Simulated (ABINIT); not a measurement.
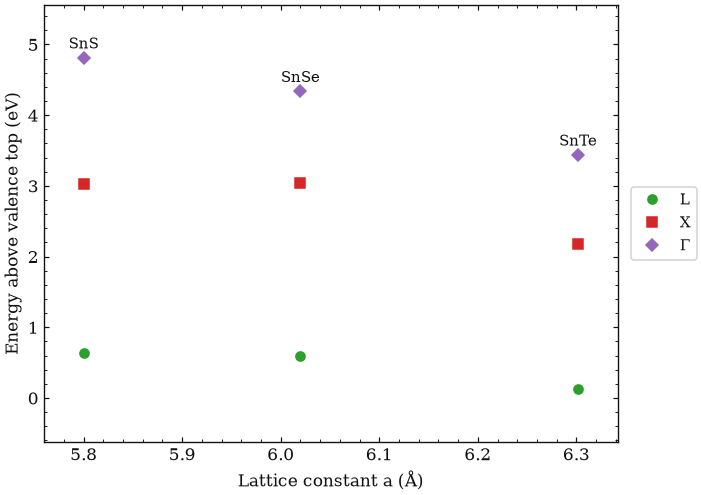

Lowest conduction level at each named k point, counted from the valence-band top at L, for three rocksalt crystals against the lattice constant, each in its database cell. All by ABINIT with PBE, without spin-orbit coupling, no moments; potentials: JTH PAW PBE v2.0.

### How does the value at Γ change from S to Te?

SnS 4.81, SnSe 4.34 and SnTe 3.44 eV: it falls at each step to the heavier element.

### With the valence top at L, which of these have their lowest conduction level there too?

SnS, SnSe and SnTe (direct among these points).

| compound | a (Å) | k mesh | L (eV) | X (eV) | Γ (eV) |
| --- | --- | --- | --- | --- | --- |
| SnS | 5.800 | 8×8×8 | 0.63 | 3.02 | 4.81 |
| SnSe | 6.020 | 8×8×8 | 0.59 | 3.04 | 4.34 |
| SnTe | 6.302 | 6×6×6 | 0.13 | 2.18 | 3.44 |

LDA, GGA and most meta-GGA functionals understate gaps. Spin-orbit coupling is left out, which matters for Te, Sn and Se. The usual form of SnS is layered orthorhombic. The usual form of SnSe is layered orthorhombic. The cells aren't all at rest for this functional, so they lie at different pressures.

Run times: 3 timed runs behind this (PBE single point; inputs of 2 atoms) took 8.8 to 26 s of wall time each, on one thread of Arm Neoverse V1 or Arm Neoverse V2. Launch command: `abinit run.abi > log 2>&1`. The hosts were shared with other jobs.
